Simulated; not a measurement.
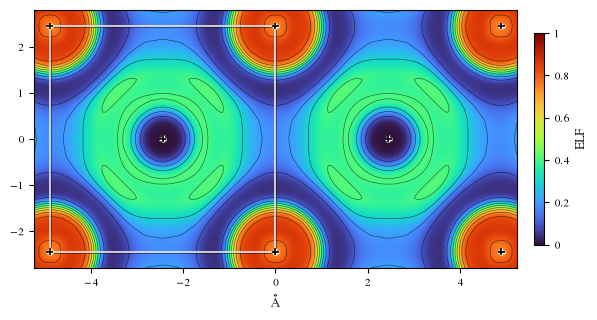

The ELF on a plane through atoms (crosses mark nuclei in the plane).

Theory: DFT, PBE, PAW with the program's default frozen-core files, scalar-relativistic.

Candidates:
A. SrCl2, a = 6.97 Å, b = 6.97 Å, c = 6.97 Å, α = 90.00°, β = 90.00°, γ = 90.00°. Space group Fm-3m.
B. CaPb3, a = 4.89 Å, b = 4.89 Å, c = 4.89 Å, α = 90.00°, β = 90.00°, γ = 90.00°. Space group Pm-3m.

Which system is this?

Candidate B: CaPb3 on the (001) plane of the conventional cell, which holds Ca and Pb. Ca–Pb (3.46 Å): the ELF is about 0.30 at the midpoint and 0.05 at its lowest between the atoms (no localised pair shows between them).

Of two timed runs behind this (inputs of 3 to 4 atoms), the shorter took 14 s of wall time and the longer 22 s, on one thread of Arm Neoverse V2. The hosts were shared, so the times are rough. The program was a development build.
